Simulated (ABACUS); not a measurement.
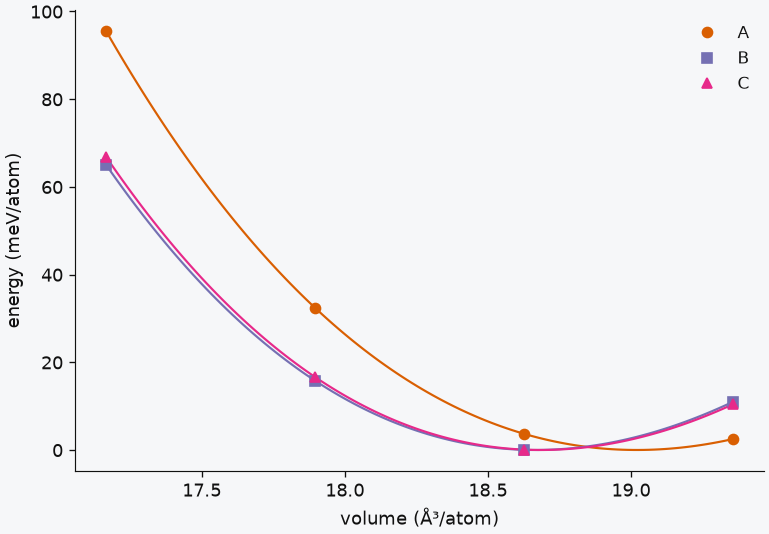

The figure shows the energy against volume, with one curve for each functional, for PtS₂ (space group P-3m1). The labels are replaced by letters. In alphabetical order the cases are: LDA; LDA-PW92; PBEsol.

How it was computed, with ABACUS 3.10.1: DFT in plane waves or numerical atomic orbitals with pseudopotentials, no spin polarisation; energies at scaled volumes of the given cell, shape and fractions fixed, counted from the fit's minimum, third-order Birch-Murnaghan fit. All runs: no spin polarisation.

| setting | value |
| --- | --- |
| k mesh | 7×7×4 |
| occupations | Fermi–Dirac |
| smearing width | 0.05 eV |

Which letter stands for which functional?

A: PBEsol; B: LDA-PW92; C: LDA.

Keep in mind: spin-orbit coupling left out, heavy elements; the atomic fractions, and in a volume scan the shape, are frozen while scaling, which makes layered, chain and framework solids too stiff.

Time and hardware: 14 of the runs behind this (ABACUS; inputs of 3 atoms) took 7.8 to 72 s of wall time each (median 17 s), on 4 MPI ranks of Intel Xeon 6975P-C (Granite Rapids) or Intel Xeon Platinum 8259CL (Skylake/Cascade Lake). The hosts were shared, so the times are rough.
